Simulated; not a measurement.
**Run report: In16Ga15As32 (charge −1), single-point calculation (part 2 of 2)**

In16Ga15As32 (defect cell, 63 atoms in the cell, total charge −1); DFT PBE, scalar-relativistic, plane waves, PAW, spin-polarised; cutoff 420 eV, 1×1×1 k-mesh, Gaussian smearing of 0.05 eV, collinear spins. The structure derives from a Materials Project entry.

Output, continued
```
Per-site moments (μB) at R_I (Å): [(1.0641809957744642e-7, 1.097891815413902), (-5.492790672236152e-8, 1.093752545866298), (1.5737399572722106e-7, 1.098152572641235), (2.855442270719162e-7, 1.0980984375832836), (2.2388512381652448e-7, 1.0978065731802116), (1.0096617234991829e-7, 1.0978784223198994), (2.7930792561745723e-7, 1.098254672799681), (-1.1680558841156347e-7, 1.0938296080025829), (-1.0270329692446043e-7, 1.0938113444540238), (2.0711047304411732e-7, 1.0982075506449234), (-6.055143958386524e-8, 1.0937701407749505), (-8.4307593554148e-8, 1.0937214174808345), (-1.1191846020514362e-7, 1.0939324611123222), (-8.632935570744537e-8, 1.0937532008124182), (-6.882854781786578e-8, 1.0936836168303479), (1.7472281957656077e-7, 1.0979462004458809), (-1.2375070097342567e-7, 1.0377996516119161), (-2.3357954002572842e-7, 1.038488626804202), (1.1433438403939117e-7, 1.026555258516858), (-2.3382385777639032e-7, 1.038426348125947), (9.893495221809758e-8, 1.0265182320126474), (-3.2787107367380244e-8, 1.0396661678461725), (-2.792890293758584e-7, 1.0440889454147138), (-3.261798524521691e-8, 1.0396950061099075), (-2.786928301602407e-7, 1.044117102454427), (-2.3333331400334958e-7, 1.038375144823792), (8.601909753977146e-8, 1.026467681973743), (-2.3747686589230762e-7, 1.0382835202383398), (6.38527528508519e-8, 1.0264002138173096), (-1.9739035395906158e-7, 1.0414473198205842), (-1.242231965671403e-7, 1.0378760308281827), (1.2912771914726023e-7, 1.0377996516119161), (-1.4474598281868505e-6, 1.026555258516858), (1.0786978728935612e-6, 1.0429793306292185), (-1.5060855723899535e-7, 1.0397424763720962), (1.039252109753695e-6, 1.0427054777266151), (-2.0186308104846732e-7, 1.0396950061099075), (1.2224834229508802e-6, 1.0427293761866083), (-1.8613676263327042e-7, 1.0398461259372307), (1.61510448624089e-6, 1.0264002138173096), (2.6588943976777193e-7, 1.0378722093355957), (9.957046755835565e-7, 1.0414473198205842), (1.905671202035927e-7, 1.038488626804202), (5.396494455715507e-7, 1.0415060096695217), (1.9723809082044934e-7, 1.0382835202383398), (-1.627381457252936e-7, 1.0396661678461725), (8.952306779531483e-7, 1.0429635580043959), (1.939334947199498e-7, 1.038426348125947), (7.124279661316219e-7, 1.0428783457148314), (-1.0768632708715678e-7, 1.0397307753101312), (4.565091742790993e-7, 1.026467681973743), (-3.874493370619586e-7, 1.0265182320126474), (1.4141796063084378e-6, 1.0428798249684013), (-2.4513160430384016e-7, 1.0397655186887083), (7.550610187756397e-7, 1.042768069248903), (1.9333389295442773e-7, 1.038375144823792), (8.210281601067838e-7, 1.041604777452526), (2.0943829571236899e-7, 1.0379045394097515), (-1.1254722684192713e-7, 1.0397526398458476), (-2.4059162571857837e-7, 1.0398467957394084), (6.91983442267486e-7, 1.041685102759404), (1.7180183022381873e-7, 1.0378760308281827), (1.371349808198136e-6, 1.042911891780158)]
Free energy (F): -301712.081504 eV
Harris-Foulkes:  -301712.081504 eV  (|F-HF|=1.22e-9)
Internal energy: -301712.065375 eV  (E = F + TS)
E sigma→0 (E₀):  -301712.073440 eV
Entropy (-TS):   -0.016129 eV (-0.256 meV/atom)
Fermi energy:    7.155043 eV
--- Per-component energies (eV) ---
  E_band       = -10625.507796
  E_kinetic    = 8903.638505
  E_local      = -116740.449189  (includes V_loc(G=0)·N_el)
  E_nonlocal   = -9219.444335
  E_hartree    = 57504.361250
  E_xc         = -7004.772319
  E_vxc        = -4978.506142  (∫ρ·V_xc dr)
  E_paw        = -155038.189298  (= ΣΔE_a)
  E_vpaw       = -3599.466264  (= ΣTr[D̂ρ^β])
  E_aug_tail   = -0.000873  (compensation charges beyond the density's cutoff)
  E_ewald      = -80117.209117
  E_smearing   = -0.016129  (= −TS)
  E_closure    = 0.000000  (closes the sum)
  E_deformation_potential = -12.890194  (in the stress; not in F)
  Σ components = -301712.081504   (vs F -301712.081504, Δ=0.00e0)
--- Forces (eV/Å), atoms counted from 1 ---
  atom   1  In     0.02006296    -0.05033057    -0.00132337
  atom   2  In     0.00627496     0.00460774     0.00736947
  atom   3  In    -0.04937207    -0.02042534     0.00285862
  atom   4  In     0.01995590     0.05010281    -0.00347946
  atom   5  In     0.05009927     0.02134119     0.00042416
  atom   6  In    -0.01994911    -0.05012105     0.00055489
  atom   7  In    -0.01902584     0.05016200    -0.00478820
  atom   8  In    -0.00562336    -0.00497455     0.00936168
  atom   9  In    -0.00489941    -0.00763452    -0.00736700
  atom  10  In     0.05074337    -0.01984727     0.00147471
  atom  11  In    -0.00604909     0.00446785     0.00828757
  atom  12  In    -0.00554006     0.00450110    -0.00864071
  atom  13  In     0.00678258    -0.00358990     0.01047380
  atom  14  In     0.00382656    -0.00651241    -0.00824790
  atom  15  In     0.00449878     0.00434078    -0.00738157
  atom  16  In    -0.05053219     0.02090420     0.00405691
  atom  17  Ga    -0.00024537    -0.00086482     0.00529884
  atom  18  Ga     0.00110932    -0.02219286     0.00496373
  atom  19  Ga     0.00043051     0.02903128    -0.01513336
  atom  20  Ga     0.02234994     0.00091775    -0.00526543
  atom  21  Ga     0.02761812    -0.00095691     0.01549066
  atom  22  Ga    -0.00141821    -0.00106027     0.00087880
  atom  23  Ga    -0.00017288    -0.00194197     0.00125453
  atom  24  Ga     0.00042243     0.00002709     0.00017879
  atom  25  Ga    -0.00081255    -0.00158655     0.00033164
  atom  26  Ga    -0.02205880     0.00101573    -0.00646143
  atom  27  Ga    -0.02782072     0.00083009     0.01503330
  atom  28  Ga    -0.00015673     0.02194841     0.00808392
  atom  29  Ga     0.00265250    -0.02734090    -0.01484648
  atom  30  Ga     0.00056501     0.00080944     0.00215926
  atom  31  Ga    -0.00053204    -0.00225384    -0.00378320
  atom  32  As    -0.00119637     0.04503336     0.04054630
  atom  33  As    -0.00074906    -0.02808240     0.06542572
  atom  34  As    -0.00030149     0.03389879     0.04321647
  atom  35  As    -0.01888098    -0.01365126     0.04073122
  atom  36  As    -0.00179864    -0.03347436     0.04334904
  atom  37  As     0.01810618     0.01470605     0.04152342
  atom  38  As     0.00034010    -0.03336379     0.04330777
  atom  39  As     0.01762413    -0.01351208     0.04101013
  atom  40  As     0.00070299     0.02395277     0.07217432
  atom  41  As     0.00180085    -0.04184051     0.04029728
  atom  42  As    -0.00015146     0.03314358     0.05852974
  atom  43  As     0.00048560    -0.00999305     0.03003754
  atom  44  As     0.00016000    -0.03563657     0.06337480
  atom  45  As     0.00112158     0.01230086     0.03015311
  atom  46  As    -0.01722846     0.01405306     0.04012197
  atom  47  As    -0.00012721     0.03470403     0.04398460
  atom  48  As     0.01089446     0.00094987    -0.03074605
  atom  49  As     0.03315493     0.00121615    -0.04396581
  atom  50  As    -0.01338371    -0.01727096    -0.04104633
  atom  51  As     0.02625118    -0.00282781    -0.06955554
  atom  52  As    -0.02652550    -0.00542079    -0.06795469
  atom  53  As    -0.03371699     0.00058014    -0.04348895
  atom  54  As     0.01430683     0.01892947    -0.04208816
  atom  55  As    -0.03513057     0.00113485    -0.04315540
  atom  56  As    -0.01135664     0.00181699    -0.02996208
  atom  57  As     0.03504103    -0.00094467    -0.06273332
  atom  58  As    -0.04370336     0.00308920    -0.04066118
  atom  59  As     0.01380930    -0.01747349    -0.04136282
  atom  60  As    -0.01434384     0.01698693    -0.04385960
  atom  61  As    -0.03597134    -0.00101615    -0.06348242
  atom  62  As     0.04298174     0.00211328    -0.04133265
  atom  63  As     0.03460135     0.00252446    -0.04420576
  max |Σ_I F_I| component: 4.27e-7 eV/Å
--- Band table (eV) ---
  k-point 0 ↑: bands = ["-28.0314", "-28.0311", "-28.0307", "-28.0306", "-28.0234", "-28.0231", "-28.0228", "-28.0227", "-28.0156", "-28.0152", ... 321 levels left out ..., "-3.2903", "-3.2900", "-3.1402", "-3.0060", "-2.9927", "-2.9926", "-2.9263", "-2.9072", "-2.9070", "-2.8945", "-2.8320", "-2.8174", "-2.8173", "-2.5938", "-2.5758", "-2.5757", "0.5705", "0.8056", "1.0647", "1.0709", "1.0902", "1.3038", "1.3040", "1.3043", "1.3304", "1.3678", "1.4220", "1.4222", "1.4533",
      "1.4534", "1.5423", "1.5821", "1.7630", "1.7665", "2.2904", "2.2906", "2.3782", "2.7392", "2.7751", "2.7842", "2.7843", "2.7980", "2.8175", "2.8176", "3.0899", "3.2909", "3.9146", "3.9307", "3.9319", "3.9320", "3.9401", "3.9426", "3.9572", "3.9573", "4.0623", "4.1767", "4.1767", "4.2106", "4.3224", "4.3225", "4.3975", "4.4695", "4.7264", "4.7562", "4.7563", "4.8258", "4.8588", "4.8590", "4.9160",
      "4.9363", "4.9391", "4.9531", "4.9533", "4.9881", "5.0887", "5.0889", "5.2173", "5.3264", "5.3265", "5.3617", "5.3659", "5.3660", "5.3722", "5.3926", "5.4140", "5.4912", "5.4914", "5.7322", "5.7327", "5.9881", "5.9882", "5.9897", "6.0132", "6.0133", "6.0556", "6.0710", "6.0836", "6.1106", "6.1109", "6.1609", "6.1610", "6.2168", "6.3121", "6.3368", "6.4482", "6.4785", "6.4954", "6.4957", "6.7268",
      "6.9632", "7.0976", "7.2236", "7.2237", "7.7509", "7.8959", "8.1365", "8.1366", "8.7314", "8.7314", "8.7460", "8.8077", "8.9269", "9.0299", "9.1313", "9.1431", "9.2683", "9.3406", "9.7196", "9.7708", "9.7710", "9.7788", "9.8111", "9.8387", "9.8784", "9.8785", "10.0114", "10.0942", "10.0944", "10.0983", "10.1047", "10.1686", "10.1686", "10.1701", "10.1834", "10.1837", "10.3856", "10.4148", "10.4200", "10.4204",
      "10.4526", "10.4962", "10.5027", "10.5787", "10.5790", "10.8854", "10.9903", "11.0111", "11.0113", "11.2135", "11.4284", "11.4767", "11.5102", "11.5296", "11.5297", "11.6817", "11.6866", "11.6869", "11.7085", "11.7476", "11.7480", "11.7526", "11.7637", "11.7679", "11.7683", "11.8572", "11.8889", "11.9161", "11.9163", "11.9943", "12.0060", "12.0064", "12.0443", "12.0537", "12.0958", "12.0959", "12.1069", "12.1215", "12.1217", "12.2360",
      "12.2361", "12.3238", "12.3778", "12.3913", "12.3914", "12.4034", "12.4097", "12.4102", "12.4549", "12.4816", "12.5476"]
  k-point 0 ↓: bands = ["-28.0314", "-28.0311", "-28.0307", "-28.0306", "-28.0234", "-28.0231", "-28.0228", "-28.0227", "-28.0156", "-28.0152", ... 321 levels left out ..., "-3.2903", "-3.2900", "-3.1402", "-3.0060", "-2.9927", "-2.9926", "-2.9263", "-2.9072", "-2.9070", "-2.8945", "-2.8320", "-2.8174", "-2.8173", "-2.5938", "-2.5758", "-2.5757", "0.5705", "0.8056", "1.0647", "1.0709", "1.0902", "1.3038", "1.3040", "1.3043", "1.3304", "1.3678", "1.4220", "1.4222", "1.4533",
      "1.4534", "1.5423", "1.5821", "1.7630", "1.7665", "2.2904", "2.2906", "2.3782", "2.7392", "2.7751", "2.7842", "2.7843", "2.7980", "2.8175", "2.8176", "3.0899", "3.2909", "3.9146", "3.9307", "3.9319", "3.9320", "3.9401", "3.9426", "3.9572", "3.9573", "4.0623", "4.1767", "4.1767", "4.2106", "4.3224", "4.3225", "4.3975", "4.4695", "4.7264", "4.7562", "4.7563", "4.8258", "4.8588", "4.8590", "4.9160",
      "4.9363", "4.9391", "4.9531", "4.9533", "4.9881", "5.0887", "5.0889", "5.2173", "5.3264", "5.3265", "5.3617", "5.3659", "5.3660", "5.3722", "5.3926", "5.4140", "5.4912", "5.4914", "5.7322", "5.7327", "5.9881", "5.9882", "5.9897", "6.0132", "6.0133", "6.0556", "6.0710", "6.0836", "6.1106", "6.1109", "6.1609", "6.1610", "6.2168", "6.3121", "6.3368", "6.4482", "6.4785", "6.4954", "6.4957", "6.7268",
      "6.9632", "7.0977", "7.2236", "7.2237", "7.7509", "7.8959", "8.1365", "8.1366", "8.7314", "8.7314", "8.7460", "8.8077", "8.9269", "9.0299", "9.1313", "9.1431", "9.2683", "9.3406", "9.7196", "9.7708", "9.7710", "9.7788", "9.8111", "9.8387", "9.8784", "9.8785", "10.0114", "10.0942", "10.0944", "10.0983", "10.1047", "10.1686", "10.1687", "10.1701", "10.1834", "10.1837", "10.3856", "10.4148", "10.4200", "10.4204",
      "10.4526", "10.4962", "10.5027", "10.5787", "10.5790", "10.8854", "10.9903", "11.0111", "11.0113", "11.2135", "11.4284", "11.4767", "11.5102", "11.5296", "11.5297", "11.6817", "11.6866", "11.6869", "11.7085", "11.7476", "11.7480", "11.7526", "11.7637", "11.7679", "11.7683", "11.8572", "11.8889", "11.9161", "11.9163", "11.9943", "12.0060", "12.0064", "12.0443", "12.0537", "12.0958", "12.0959", "12.1069", "12.1215", "12.1217", "12.2360",
      "12.2361", "12.3238", "12.3778", "12.3913", "12.3914", "12.4034", "12.4097", "12.4102", "12.4549", "12.4816", "12.5476"]
--- Löwdin populations: 63 sites ---
  site symbol       q [e]    m [muB]
     0     In     12.7673     0.0000
     1     In     12.7472    -0.0000
     2     In     12.7673     0.0000
     3     In     12.7672     0.0000
     4     In     12.7672     0.0000
     5     In     12.7672     0.0000
     6     In     12.7672     0.0000
     7     In     12.7473    -0.0000
     8     In     12.7472    -0.0000
     9     In     12.7673     0.0000
    10     In     12.7473    -0.0000
    11     In     12.7472    -0.0000
    12     In     12.7472    -0.0000
    13     In     12.7473    -0.0000
    14     In     12.7473    -0.0000
    15     In     12.7672     0.0000
    16     Ga     12.9528    -0.0000
    17     Ga     12.9429    -0.0000
    18     Ga     12.9666     0.0000
    19     Ga     12.9429    -0.0000
    20     Ga     12.9665     0.0000
    21     Ga     12.9548     0.0000
    22     Ga     12.9366    -0.0000
    23     Ga     12.9548     0.0000
    24     Ga     12.9366    -0.0000
    25     Ga     12.9429    -0.0000
    26     Ga     12.9665     0.0000
    27     Ga     12.9429    -0.0000
    28     Ga     12.9664     0.0000
    29     Ga     12.9519    -0.0000
    30     Ga     12.9528    -0.0000
    31     As     15.1386     0.0000
    32     As     15.1636    -0.0000
    33     As     15.1308     0.0000
    34     As     15.1345    -0.0000
    35     As     15.1308     0.0000
    36     As     15.1345    -0.0000
    37     As     15.1307     0.0000
    38     As     15.1346    -0.0000
    39     As     15.1641     0.0000
    40     As     15.1386     0.0000
    41     As     15.1227     0.0000
    42     As     15.1364     0.0000
    43     As     15.1229     0.0000
    44     As     15.1363     0.0000
    45     As     15.1345    -0.0000
    46     As     15.1308     0.0000
    47     As     15.1364     0.0000
    48     As     15.1309     0.0000
    49     As     15.1345    -0.0000
    50     As     15.1639     0.0000
    51     As     15.1637    -0.0000
    52     As     15.1307     0.0000
    53     As     15.1345    -0.0000
    54     As     15.1308     0.0000
    55     As     15.1363     0.0000
    56     As     15.1228     0.0000
    57     As     15.1386     0.0000
    58     As     15.1345    -0.0000
    59     As     15.1346    -0.0000
    60     As     15.1228     0.0000
    61     As     15.1386     0.0000
    62     As     15.1307     0.0000
  spilling = 0.001400 (of n_electrons = 884.000000)
--- Bader charges: 63 sites ---
  site symbol  charge [e]  shift [e]    m [muB]
     0     In      0.6699     0.0015     0.0000
     1     In      0.6969     0.0018     0.0000
     2     In      0.6698     0.0015     0.0000
     3     In      0.6699     0.0015     0.0000
     4     In      0.6700     0.0015     0.0000
     5     In      0.6698     0.0015     0.0000
     6     In      0.6699     0.0015     0.0000
     7     In      0.6969     0.0018     0.0000
     8     In      0.6969     0.0018     0.0000
     9     In      0.6698     0.0015     0.0000
    10     In      0.6968     0.0018     0.0000
    11     In      0.6969     0.0018     0.0000
    12     In      0.6969     0.0018     0.0000
    13     In      0.6969     0.0018     0.0000
    14     In      0.6968     0.0018     0.0000
    15     In      0.6700     0.0015     0.0000
    16     Ga      0.6359     0.0003     0.0000
    17     Ga      0.6487     0.0004     0.0000
    18     Ga      0.6136     0.0003     0.0000
    19     Ga      0.6487     0.0004     0.0000
    20     Ga      0.6137     0.0003     0.0000
    21     Ga      0.6328     0.0003     0.0000
    22     Ga      0.6545     0.0004     0.0000
    23     Ga      0.6328     0.0003     0.0000
    24     Ga      0.6545     0.0004     0.0000
    25     Ga      0.6487     0.0004     0.0000
    26     Ga      0.6138     0.0003     0.0000
    27     Ga      0.6487     0.0004     0.0000
    28     Ga      0.6139     0.0003     0.0000
    29     Ga      0.6392     0.0004     0.0000
    30     Ga      0.6359     0.0003     0.0000
    31     As     -0.6975     0.0010     0.0000
    32     As     -0.5334     0.0008     0.0000
    33     As     -0.6895     0.0010     0.0000
    34     As     -0.6926     0.0010     0.0000
    35     As     -0.6896     0.0010     0.0000
    36     As     -0.6926     0.0010     0.0000
    37     As     -0.6896     0.0010     0.0000
    38     As     -0.6926     0.0010     0.0000
    39     As     -0.5345     0.0008     0.0000
    40     As     -0.6975     0.0010     0.0000
    41     As     -0.6790     0.0011     0.0000
    42     As     -0.6926     0.0011     0.0000
    43     As     -0.6793     0.0011     0.0000
    44     As     -0.6925     0.0011     0.0000
    45     As     -0.6926     0.0010     0.0000
    46     As     -0.6896     0.0010     0.0000
    47     As     -0.6926     0.0011     0.0000
    48     As     -0.6896     0.0010     0.0000
    49     As     -0.6926     0.0010     0.0000
    50     As     -0.5340     0.0008     0.0000
    51     As     -0.5337     0.0008     0.0000
    52     As     -0.6895     0.0010     0.0000
    53     As     -0.6926     0.0010     0.0000
    54     As     -0.6896     0.0010     0.0000
    55     As     -0.6925     0.0011     0.0000
    56     As     -0.6791     0.0011     0.0000
    57     As     -0.6975     0.0010     0.0000
    58     As     -0.6926     0.0010     0.0000
    59     As     -0.6926     0.0010     0.0000
    60     As     -0.6792     0.0011     0.0000
    61     As     -0.6975     0.0010     0.0000
    62     As     -0.6895     0.0010     0.0000
  estimated error of the sums over rays = 4.6e-4 e
```

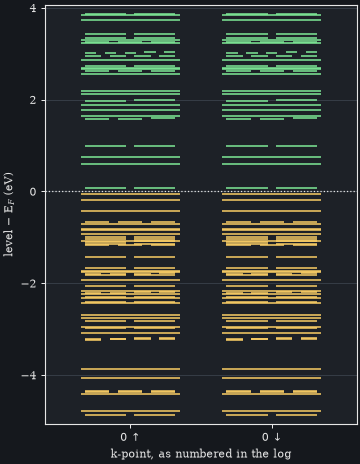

**Figure 1.** Kohn–Sham levels near the Fermi level (dotted) at the few k-points that the log prints; levels within 0.02 eV of each other stand side by side. Among these points the highest filled and lowest empty levels are 0.13 eV apart, which is the gap on the mesh.

The run behind this (63 atoms in its input) took 1.9 min of wall time on 8 threads of Arm Neoverse V2, with a peak memory of 4.5 GiB. Launch command: `dft run input.yaml --threads 8 --pin off --max-ram 16384MiB --backend cpu --events-out ev --progress --plain --runs-dir out`. The host was shared, and the program was a development build.
